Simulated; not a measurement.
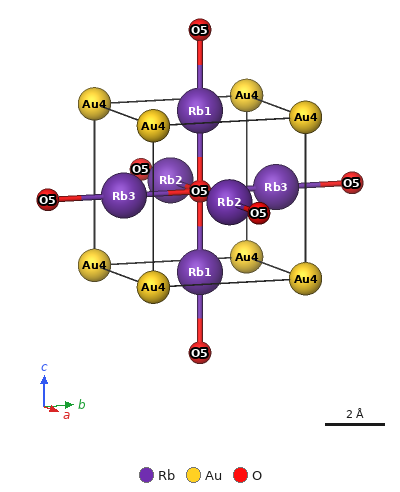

**Figure 1.** The input geometry of run A (ball-and-stick view of the cell of the calculation, seen slightly off an axis; bonded neighbours outside the cell are drawn too; atoms are numbered from 1 in the order of the input).

**Rb$_{3}$AuO: one change and its effect**

System: Rb$_{3}$AuO (5 atoms in the cell).
Method of run A: DFT PBE, scalar-relativistic, plane waves, PAW, no spin polarisation.

The structure derives from an entry of the Crystallography Open Database. Text and figures count atoms from 1; the logs count them from 0 in places.

### Input, run A
```yaml
crystal:
  lattice:
    - [5.6092577136, 0.0, 0.0]
    - [0.0, 5.6092577136, 0.0]
    - [0.0, 0.0, 5.6092577136]
  atoms:
    - { symbol: Rb, position: [0.5, 0.5, 0.0] }
    - { symbol: Rb, position: [0.0, 0.5, 0.5] }
    - { symbol: Rb, position: [0.5, 0.0, 0.5] }
    - { symbol: Au, position: [0.0, 0.0, 0.0] }
    - { symbol: O, position: [0.5, 0.5, 0.5] }
basis:
  ecutwfc: 420
kpoints:
  mp_grid: { grid: [6, 6, 6] }
hamiltonian:
  xc: pbe
scf:
  occupations: { method: gaussian, width: 0.03 }
output:
  forces: true
  stress: true
  eigenvalues: true
```

Hardware: 1 thread of an x86-64 CPU, shared host.

### Output, shortened to warnings, some set-up lines, iterations and results (run A)
```
Basis set: ecut = 420 eV, 3407 PW (Γ), exchange–correlation on 80×80×80 points (8 copies of the dense FFT grid, shifted against one another)
Symmetry: 48 space group operations
k-points: 20 of 216
Initial density: superposition of atomic densities (neutral atoms: chi_scale 0, normalization atom), corrected by the library's trained network
[...]
SCF iter   1: F=—  HF=-23519.713648 eV  |F-HF|=—  |Δ(HF+E_count)|=         —  Δρ=1.15e-3  dr2=3.63e-3  ethr=1.77e-3  ⟨swp⟩=7.9  Hψ=2901  notcnv=0
SCF iter   2: F=—  HF=-23519.717966 eV  |F-HF|=—  |Δ(HF+E_count)|=   4.32e-3  Δρ=1.27e-3  dr2=2.85e-3  ethr=6.98e-6  ⟨swp⟩=3.9  Hψ=1748  notcnv=0  defer=27
SCF iter   3: F=—  HF=-23519.717678 eV  |F-HF|=—  |Δ(HF+E_count)|=   2.88e-4  Δρ=2.87e-4  dr2=1.80e-4  ethr=5.49e-6  ⟨swp⟩=2.0  Hψ=987  notcnv=0  defer=10
SCF iter   4: F=—  HF=-23519.717994 eV  |F-HF|=—  |Δ(HF+E_count)|=   3.16e-4  Δρ=1.08e-4  dr2=3.84e-5  ethr=3.46e-7  ⟨swp⟩=2.2  Hψ=1010  notcnv=0  defer=10
SCF iter   5: F=—  HF=-23519.718019 eV  |F-HF|=—  |Δ(HF+E_count)|=   2.50e-5  Δρ=6.73e-5  dr2=5.77e-6  ethr=7.39e-8  ⟨swp⟩=2.0  Hψ=965  notcnv=0  defer=10
SCF iter   6: F=—  HF=-23519.718023 eV  |F-HF|=—  |Δ(HF+E_count)|=   3.46e-6  Δρ=3.14e-5  dr2=1.48e-6  ethr=1.11e-8  ⟨swp⟩=2.3  Hψ=806  notcnv=0  defer=10
SCF iter   7: F=-23519.718024 eV  HF=-23519.718024 eV  |F-HF|=2.80e-8  |Δ(HF+E_count)|=   1.33e-6  Δρ=3.44e-6  dr2=1.69e-8  ethr=1.92e-10  ⟨swp⟩=7.5  Hψ=3363  notcnv=0
SCF 1 converged in 7 iterations: F = -23519.718024 eV  dr2 = 1.69e-8
SCF converged after 7 iterations
Free energy (F): -23519.718024 eV
Harris-Foulkes:  -23519.718024 eV  (|F-HF|=2.80e-8)
Internal energy: -23519.718024 eV  (E = F + TS)
E sigma→0 (E₀):  -23519.718024 eV
Fermi energy:    5.545878 eV
--- Per-component energies (eV) ---
  E_band       = -699.165187
  E_kinetic    = 1361.028068
  E_local      = -5334.065726  (includes V_loc(G=0)·N_el)
  E_nonlocal   = 641.011330
  E_hartree    = 1962.136864
  E_xc         = -695.155728
  E_vxc        = -781.739450  (∫ρ·V_xc dr)
  E_paw        = -17718.787933  (= ΣΔE_a)
  E_vpaw       = -509.673496  (= ΣTr[D̂ρ^β])
  E_aug_tail   = 0.003751  (compensation charges beyond the density's cutoff)
  E_ewald      = -3735.888650
  E_smearing   = -0.000000  (= −TS)
  E_closure    = 0.000000  (closes the sum)
  Σ components = -23519.718024   (vs F -23519.718024, Δ=0.00e0)
--- Forces (eV/Å), atoms counted from 1 ---
  atom   1  Rb    -0.00000000    -0.00000000    -0.00000000
  atom   2  Rb     0.00000000     0.00000000     0.00000000
  atom   3  Rb    -0.00000000    -0.00000000     0.00000000
  atom   4  Au    -0.00000000     0.00000000     0.00000000
  atom   5  O      0.00000000    -0.00000000     0.00000000
  max |Σ_I F_I| component: 1.33e-29 eV/Å
--- Stress (GPa, compression-positive) ---
        0.008335      -0.000000       0.000000
       -0.000000       0.008335       0.000000
        0.000000       0.000000       0.008335
  P = ⅓ Tr σ = 0.0083 GPa (0.083 kbar)
```

The input of run B differs as follows (lines with − go, lines with + come):
```diff
-  mp_grid: { grid: [6, 6, 6] }
+  mp_grid: { grid: [8, 8, 8] }
```

Predict how the results change.

The free energy of run B is 0.05 meV per atom lower, which measures how much it depends on this numerical setting. The number of SCF iterations is the same. The irreducible k-points go from 20 to 35.

### Output, shortened to warnings, some set-up lines, iterations and results (run B)
```
Basis set: ecut = 420 eV, 3407 PW (Γ), exchange–correlation on 80×80×80 points (8 copies of the dense FFT grid, shifted against one another)
Symmetry: 48 space group operations
k-points: 35 of 512
Initial density: superposition of atomic densities (neutral atoms: chi_scale 0, normalization atom), corrected by the library's trained network
[...]
SCF iter   1: F=—  HF=-23519.713846 eV  |F-HF|=—  |Δ(HF+E_count)|=         —  Δρ=1.12e-3  dr2=3.42e-3  ethr=1.77e-3  ⟨swp⟩=7.9  Hψ=5064  notcnv=0  defer=1
SCF iter   2: F=—  HF=-23519.718231 eV  |F-HF|=—  |Δ(HF+E_count)|=   4.38e-3  Δρ=1.26e-3  dr2=2.87e-3  ethr=6.57e-6  ⟨swp⟩=3.9  Hψ=3051  notcnv=0  defer=53
SCF iter   3: F=—  HF=-23519.717936 eV  |F-HF|=—  |Δ(HF+E_count)|=   2.95e-4  Δρ=2.85e-4  dr2=1.82e-4  ethr=5.52e-6  ⟨swp⟩=2.0  Hψ=1726  notcnv=0  defer=22
SCF iter   4: F=—  HF=-23519.718250 eV  |F-HF|=—  |Δ(HF+E_count)|=   3.14e-4  Δρ=1.04e-4  dr2=3.81e-5  ethr=3.49e-7  ⟨swp⟩=2.3  Hψ=1781  notcnv=0  defer=22
SCF iter   5: F=—  HF=-23519.718293 eV  |F-HF|=—  |Δ(HF+E_count)|=   4.25e-5  Δρ=6.85e-5  dr2=6.09e-6  ethr=7.32e-8  ⟨swp⟩=2.0  Hψ=1689  notcnv=0  defer=22
SCF iter   6: F=—  HF=-23519.718296 eV  |F-HF|=—  |Δ(HF+E_count)|=   3.34e-6  Δρ=3.04e-5  dr2=1.42e-6  ethr=1.17e-8  ⟨swp⟩=2.2  Hψ=1356  notcnv=0  defer=22
SCF iter   7: F=-23519.718297 eV  HF=-23519.718297 eV  |F-HF|=2.53e-8  |Δ(HF+E_count)|=   1.16e-6  Δρ=3.34e-6  dr2=1.62e-8  ethr=1.92e-10  ⟨swp⟩=7.7  Hψ=5909  notcnv=0
SCF 1 converged in 7 iterations: F = -23519.718297 eV  dr2 = 1.62e-8
SCF converged after 7 iterations
Free energy (F): -23519.718297 eV
Harris-Foulkes:  -23519.718297 eV  (|F-HF|=2.53e-8)
Internal energy: -23519.718297 eV  (E = F + TS)
E sigma→0 (E₀):  -23519.718297 eV
Fermi energy:    5.544937 eV
--- Per-component energies (eV) ---
  E_band       = -699.182861
  E_kinetic    = 1361.020246
  E_local      = -5334.043668  (includes V_loc(G=0)·N_el)
  E_nonlocal   = 641.011737
  E_hartree    = 1962.117774
  E_xc         = -695.152446
  E_vxc        = -781.735206  (∫ρ·V_xc dr)
  E_paw        = -17718.787041  (= ΣΔE_a)
  E_vpaw       = -509.671976  (= ΣTr[D̂ρ^β])
  E_aug_tail   = 0.003750  (compensation charges beyond the density's cutoff)
  E_ewald      = -3735.888650
  E_smearing   = -0.000000  (= −TS)
  E_closure    = -0.000000  (closes the sum)
  Σ components = -23519.718297   (vs F -23519.718297, Δ=0.00e0)
--- Forces (eV/Å), atoms counted from 1 ---
  atom   1  Rb     0.00000000     0.00000000    -0.00000000
  atom   2  Rb     0.00000000    -0.00000000     0.00000000
  atom   3  Rb    -0.00000000    -0.00000000     0.00000000
  atom   4  Au    -0.00000000    -0.00000000     0.00000000
  atom   5  O      0.00000000    -0.00000000     0.00000000
  max |Σ_I F_I| component: 2.46e-29 eV/Å
--- Stress (GPa, compression-positive) ---
        0.006704      -0.000000       0.000000
       -0.000000       0.006704       0.000000
        0.000000       0.000000       0.006704
  P = ⅓ Tr σ = 0.0067 GPa (0.067 kbar)
```

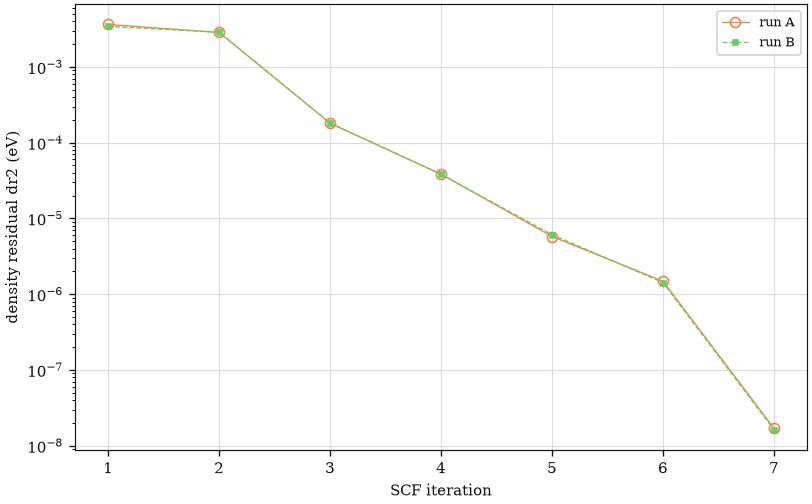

**Figure 2.** Convergence of the two runs: density residual dr2 against the SCF iteration. Run A takes 7 iterations in all, and run B takes 7.

### The two runs side by side

```tsv
quantity	run A	run B
outcome	converged	converged
free energy per atom (eV)	−4703.9436	−4703.9437
gap on the mesh (eV)	0.20	0.21
pressure (GPa)	0.01	0.01
largest force (eV/Å)	0.000	0.000
SCF iterations	7	7
irreducible k-points	20	35
plane waves at Γ	3407	3407
wall time (shared host)	4.7 s	7.7 s
```

For both runs: Spin–orbit coupling is left out, which matters for Au.
